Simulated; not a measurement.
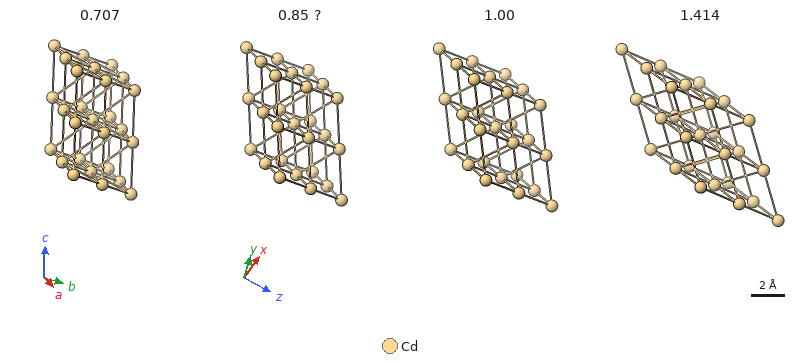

Crystalline Cd (Im-3m): the ratio of the cell's length along z to its lengths across, counted as 1 for the reference, is changed at fixed volume (a tetragonal or Bain path), with the atoms kept at their fractional coordinates. x, y and z are the Cartesian axes of the input. A ball-and-stick model of the cell of the calculation, repeated 2 × 2 × 2 with one cell outlined, seen slightly off an axis.

These are results of DFT PBEsol, scalar-relativistic, plane waves, PAW, not measurements. Settings: plane-wave cutoff 420 eV; k-point mesh 20 × 20 × 20; occupations gaussian; smearing width 0.15 eV; no spin polarisation. Energies (free energies at the smearing named) are counted from the cell as listed in its source, which wasn't relaxed.

```
axial ratio over its reference value  ΔE (meV/atom)
                               0.707          −58.8
                               0.780          −57.4
                               0.850              ?
                               1.000            0.0
                               1.200          −29.1
                               1.414          −51.8
```

### One row is withheld. What is its energy?

A straight line between the two neighbours gives −39.1 meV/atom. A cubic through the four nearest rows (0.707, 0.780, 1.000, 1.200) gives, with Lagrange weights, (−0.3485)(−58.8) + (1.1130)(−57.4) + (0.2718)(0.0) + (−0.0363)(−29.1) = −42.3 meV/atom. The calculation gives −27.6 meV/atom, so the cubic is 14.7 meV/atom too low and the straight line 11.5 meV/atom too low, as the curve bends downwards here. The cubic misses by much of the step between rows, so the curve changes faster here than four points can follow.

The whole profile:

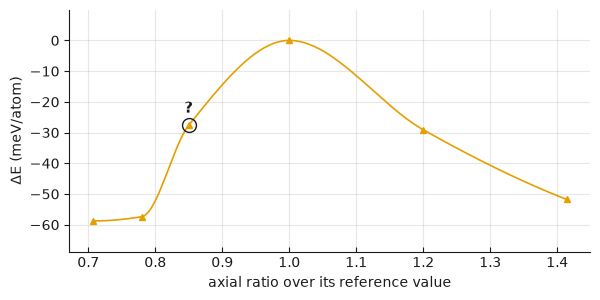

Timing: 6 of the runs behind this (PBEsol single point) took 3.4 to 8.8 s of wall time each (median 8.1 s), on one thread (processor not recorded). Launch command: `dft run input.yaml --threads 1 --pin off --max-ram 1228MiB --backend cpu --events-out ev --progress --plain --runs-dir out`. The program was a development build.
